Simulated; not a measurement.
**Single-point calculation of MoS2 (part 2 of 2)**

The same run, continued: MoS2 (6 atoms in the cell); DFT PBEsol, spin-orbit coupling, plane waves, PAW; cutoff 420 eV, 7×7×7 k-mesh, Gaussian smearing of 0.05 eV. The structure derives from an entry of the Crystallography Open Database. It belongs to a series of runs on one base structure; here: canted directions free.

Geometry of the input (Å; fractional positions):
```
1.5855  -0.9154  12.2300
-1.5855  -0.9154  12.2300
0.0000  -3.6616  12.2300
Mo 0.0000  0.0000  0.0000
S  0.7500  0.7500  0.6250
S  0.2500  0.2500  0.8750
Mo -0.0000  -0.0000  0.5000
S  0.7500  0.7500  0.1250
S  0.2500  0.2500  0.3750
```

Output, continued:
```
Fermi energy:    11.215041 eV
--- Per-component energies (eV) ---
  E_band       = -314.440407
  E_kinetic    = 1314.799320
  E_local      = -3958.647317  (includes V_loc(G=0)·N_el)
  E_nonlocal   = 402.863991
  E_hartree    = 1522.805324
  E_xc         = -751.552094
  E_vxc        = -809.442445  (∫ρ·V_xc dr)
  E_paw        = -8625.977407  (= ΣΔE_a)
  E_vpaw       = -309.624178  (= ΣTr[D̂ρ^β])
  E_aug_tail   = 0.000072  (compensation charges beyond the density's cutoff)
  E_ewald      = -3245.880119
  E_core_change = 0.668901  (= ΣΔE_core)
  E_smearing   = -0.006349  (= −TS)
  E_closure    = -0.000000  (closes the sum)
  Σ components = -13340.925679   (vs F -13340.925679, Δ=0.00e0)
--- Forces (eV/Å), atoms counted from 1 ---
  atom   1  Mo     0.00000000     0.00000000     0.00000000
  atom   2  S     -0.00000001     0.00000001     0.76800442
  atom   3  S      0.00000000    -0.00000000    -0.76800411
  atom   4  Mo     0.00000000     0.00000000     0.00000000
  atom   5  S     -0.00000000     0.00000000     0.76800411
  atom   6  S      0.00000001    -0.00000001    -0.76800442
  max |Σ_I F_I| component: 0.00e0 eV/Å
--- Stress (GPa, compression-positive) ---
        1.559505       0.000000      -0.000000
        0.000000       1.559505       0.000000
       -0.000000       0.000000       6.267578
  P = ⅓ Tr σ = 3.1289 GPa (31.289 kbar)
--- Band table (eV; the first three rows and the last of 172) ---
  k-point 0: bands = ["-50.5889", "-50.5889", "-50.5889", "-50.5889", "-26.3666", "-26.3666", "-26.3665", "-26.3665", "-23.8993", "-23.8993", "-23.8992", "-23.8992", "-23.8140", "-23.8140", "-23.8139", "-23.8139", "-4.0683", "-4.0683", "-3.8125", "-3.8125", "-2.8249", "-2.8249", "-2.4050", "-2.4050", "3.9966", "3.9966", "4.9963", "4.9963", "6.8653", "6.8653", "6.8813", "6.8813", "6.8979", "6.8979", "6.9153", "6.9153", "7.1926", "7.1926", "9.3564", "9.3564", "9.8141", "9.8141", "10.0429", "10.0429", "10.0477", "10.0477", "10.0594", "10.0594", "10.0644", "10.0644", "10.7506", "10.7507", "10.8434", "10.8434", "10.8546", "10.8546", "10.9463", "10.9463", "11.0689", "11.0689", "14.5010", "14.5010", "14.5278", "14.5278"]
  k-point 1: bands = ["-50.5812", "-50.5812", "-50.5812", "-50.5812", "-26.3886", "-26.3886", "-26.3885", "-26.3885", "-23.9130", "-23.9130", "-23.9129", "-23.9129", "-23.8576", "-23.8576", "-23.8576", "-23.8576", "-3.7381", "-3.7381", "-3.4887", "-3.4887", "-2.7170", "-2.7170", "-2.3486", "-2.3486", "4.4127", "4.4127", "5.3456", "5.3456", "5.8365", "5.8365", "6.2528", "6.2528", "7.0415", "7.0415", "7.0702", "7.0702", "8.0378", "8.0378", "8.4841", "8.4841", "8.6090", "8.6090", "9.2604", "9.2604", "9.2996", "9.2996", "9.6414", "9.6414", "9.8631", "9.8631", "10.3257", "10.3257", "11.2062", "11.2062", "11.5414", "11.5414", "11.6487", "11.6487", "11.8888", "11.8888", "13.7579", "13.7579", "13.8833", "13.8833"]
  k-point 2: bands = ["-50.5640", "-50.5640", "-50.5640", "-50.5640", "-26.4409", "-26.4409", "-26.4409", "-26.4409", "-24.0120", "-24.0120", "-24.0120", "-24.0120", "-23.8808", "-23.8808", "-23.8808", "-23.8808", "-2.9043", "-2.9043", "-2.7581", "-2.7581", "-2.3579", "-2.3579", "-2.1948", "-2.1948", "4.9364", "4.9364", "5.2774", "5.2774", "5.7270", "5.7270", "5.9902", "5.9902", "6.2194", "6.2194", "6.5135", "6.5135", "7.0703", "7.0703", "7.1136", "7.1136", "8.5574", "8.5574", "8.7380", "8.7380", "8.9815", "8.9815", "9.0726", "9.0726", "9.4319", "9.4319", "9.6051", "9.6051", "11.7008", "11.7008", "11.9335", "11.9335", "12.0065", "12.0065", "12.3086", "12.3086", "13.9005", "13.9005", "14.3862", "14.3862"]
  k-point 171: bands = ["-50.5501", "-50.5501", "-50.5501", "-50.5501", "-26.4859", "-26.4859", "-26.4859", "-26.4859", "-24.1037", "-24.1037", "-24.1037", "-24.1037", "-23.8804", "-23.8804", "-23.8804", "-23.8804", "-2.4501", "-2.4501", "-2.3358", "-2.3358", "-1.7280", "-1.7280", "-1.5793", "-1.5793", "4.0950", "4.0950", "4.2403", "4.2403", "5.2949", "5.2949", "5.5956", "5.5956", "6.3769", "6.3769", "6.5312", "6.5312", "6.8040", "6.8040", "6.8666", "6.8666", "8.0467", "8.0467", "8.1962", "8.1962", "9.0722", "9.0722", "9.1451", "9.1451", "9.2779", "9.2779", "9.4475", "9.4475", "12.0797", "12.0797", "12.1094", "12.1094", "12.5823", "12.5823", "12.9314", "12.9314", "14.5250", "14.5250", "14.9183", "14.9183"]
--- Löwdin populations: 6 sites ---
  site symbol       q [e]
     0     Mo     13.6796
     1      S      6.0569
     2      S      6.0569
     3     Mo     13.6796
     4      S      6.0569
     5      S      6.0569
  spilling = 0.007943 (of n_electrons = 52.000000)
--- Occupation matrices: 2 shells (Löwdin-built; ε = 2.00e-2, provisional) ---
  Mo0 d_4D: site group D3d (-3m)
  Mo0 d_4D spinor Tr n = 5.2040  λ = 0.471 0.471 0.480 0.480 0.530 0.530 0.560 0.560 0.560 0.560  [4× x2-y2 0.34 E1/2g(0.50) | 2× z2 0.73 E1/2g(1.00) | 4× xz 0.29 E1/2g(0.50)]
  Mo3 d_4D: site group D3d (-3m)
  Mo3 d_4D spinor Tr n = 5.2040  λ = 0.471 0.471 0.480 0.480 0.530 0.530 0.560 0.560 0.560 0.560  [4× x2-y2 0.34 E1/2g(0.50) | 2× z2 0.73 E1/2g(1.00) | 4× xz 0.29 E1/2g(0.50)]
  Tr n, λ and their labels are of the run-group-symmetrised matrices; stabiliser: 48 of 48 elements of G0×{1,Θ} (closed), max defect 1.5e-6 at τ = 4.2e-3
```

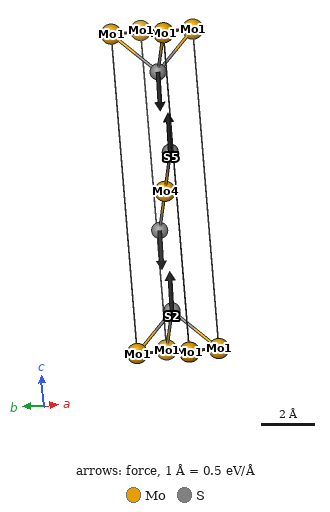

Figure 1. Forces on the atoms as black arrows (ball-and-stick view of the reduced cell, seen at an oblique angle; atoms are numbered from 1 in the order of the input). The largest act on all 4 S atoms (0.77 eV/Å). The geometry is not a stationary point of this energy.

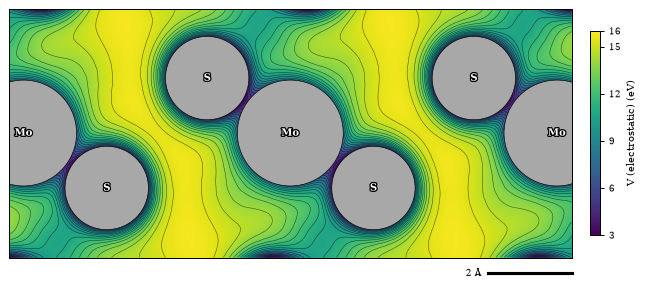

Figure 2. Electrostatic potential (local pseudopotential plus Hartree) felt by an electron on the (11̄0) plane of the calculation cell. Grey discs, where drawn, cover atomic cores. Atoms in the plane: Mo and S. Outside the cores the potential energy rises away from the atoms and is highest about 2.3 Å from the nearest atoms; outside the discs it spans about 13 eV, and its zero is arbitrary. The fields are those of the smooth PAW valence density.

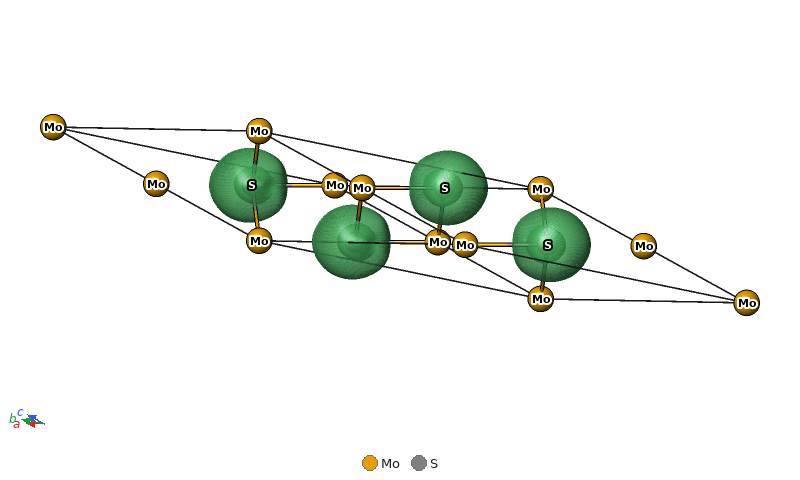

Figure 3. Isosurface of the electron localisation function at 0.7 (green), seen at an oblique angle. Core shells and regions of very low density are left out. Sticks mark near contacts. The outline is the calculation cell. Profiles from the grid: Mo–S (2.39 Å): the ELF is about 0.40 at the midpoint.

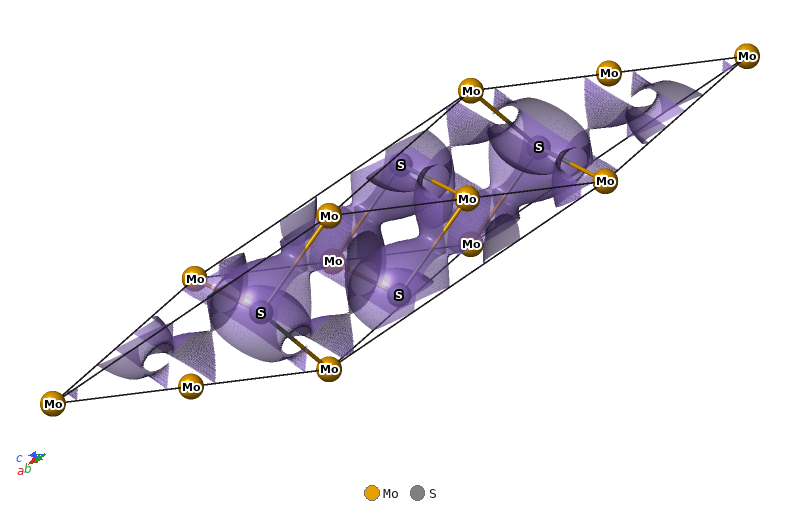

Figure 4. Isosurface of the valence charge density (pseudo) at 0.5 e/Å³ (purple), seen at an oblique angle. Sticks mark near contacts. The outline is the calculation cell. At this value the density is joined into sheets; it holds about 70 % of the electrons treated as valence (semicore included). On the grid the lowest density along these lines, outside the cores, is 0.6 e/Å³ (Mo–S, 2.39 Å).

Results in brief:

```csv
quantity,value
outcome,converged
space group (tolerance 0.01 Å),R-3m (166)
electrons treated,52
free energy,−13340.9257 eV
Fermi energy,11.215 eV
gap on the k-point mesh,none (metallic)
net moment of the cell,0.00 μB
integrated absolute moment,0.00 μB
pressure,3.13 GPa
largest force (length of the vector),0.768 eV/Å
wall time,4.1 min (CPU time 16 min)
peak memory,2.1 GiB
```

Notes:

The program warns: starting moments were lost or changed; the SCF threshold is looser than advised for the printed stress.

Hardware: 4 threads of Arm Neoverse V1. The host was shared, and the program was a development build.
